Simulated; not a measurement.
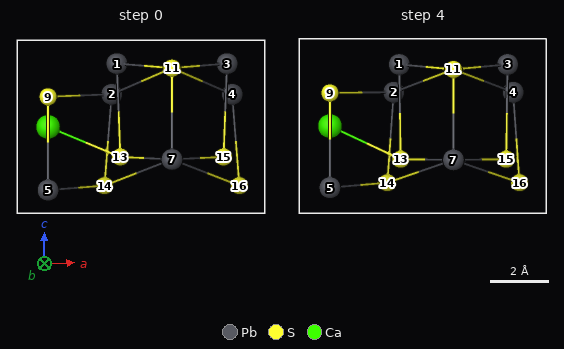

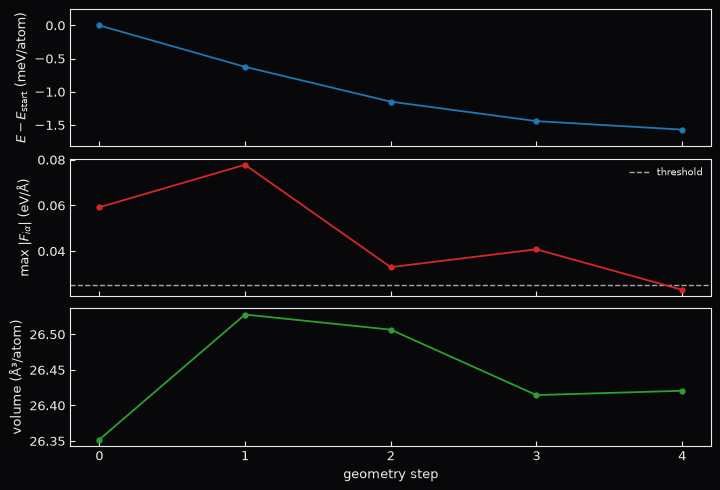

First and last geometry of a relaxation of solid CaPb₈S₈ (set up in P-4m2), with the history of the run. A ball-and-stick model of the cell of the calculation, seen along the b axis.

Case: 1 Ca put on empty site 1 of 4 host cells, relaxed.

Theory: DFT PBE+D3(BJ), scalar-relativistic, plane waves, PAW. (plane-wave cutoff 420 eV; k-point mesh 4 × 4 × 6; occupations gaussian; smearing width 0.1 eV; no spin polarisation; cell and atoms relaxed; force threshold 0.025 eV/Å; at most 70 steps)

Q: Read the history and describe the run.

A: The run was cut off at its time limit before it had confirmed the relaxation, so the last structure need not be the relaxed one. After 4 geometry steps the energy has fallen by 1.6 meV per atom. Largest force component: 0.059 eV/Å at the start, 0.023 eV/Å at the end. Pressure: 0.07 GPa at the start and −0.01 GPa at the end. The largest moves relative to the cell, 0.11 Å, are those of S atoms. Largest moves by element: S 0.11 Å, Pb 0.08 Å. Ca stays in place. The drawn cell changes as follows: a = b 8.625 → 8.596 Å (−0.3 %), c 6.023 → 6.079 Å (+0.9 %); the volume changes by +0.3 %. Some distances before and after: Pb–S 2.855 → 2.938 Å, Pb–S 3.276 → 3.198 Å, Pb–S 3.252 → 3.300 Å, Pb–S 3.188 → 3.157 Å. Bond angles that change, for instance: S–Ca–S 134.8° → 129.7°, Pb–S–Ca 110.1° → 114.1°, Pb–S–Pb 88.4° → 86.4°. The space group stays P-4m2 (No. 115).

| step | E − E(0), meV/atom | largest force component, eV/Å | pressure, GPa | volume, Å³/atom |
| --- | --- | --- | --- | --- |
| 0 | 0.00 | 0.0592 | 0.07 | 26.352 |
| 1 | -0.62 | 0.0778 | 0.07 | 26.528 |
| 2 | -1.15 | 0.0330 | -0.06 | 26.507 |
| 3 | -1.44 | 0.0408 | 0.02 | 26.415 |
| 4 | -1.57 | 0.0231 | -0.01 | 26.421 |

Run time: the PBE+D3(BJ) cell relaxation behind this (17 atoms in its input) was stopped at its time limit after 8.9 min of wall time on 2 threads of Arm Neoverse V2, with a peak memory of 1.5 GiB. Command: `dft run input.yaml --threads 2 --pin off --max-ram 5120MiB --backend cpu --events-out ev --progress --plain --runs-dir out`. The machine was shared, and the program was a development build.
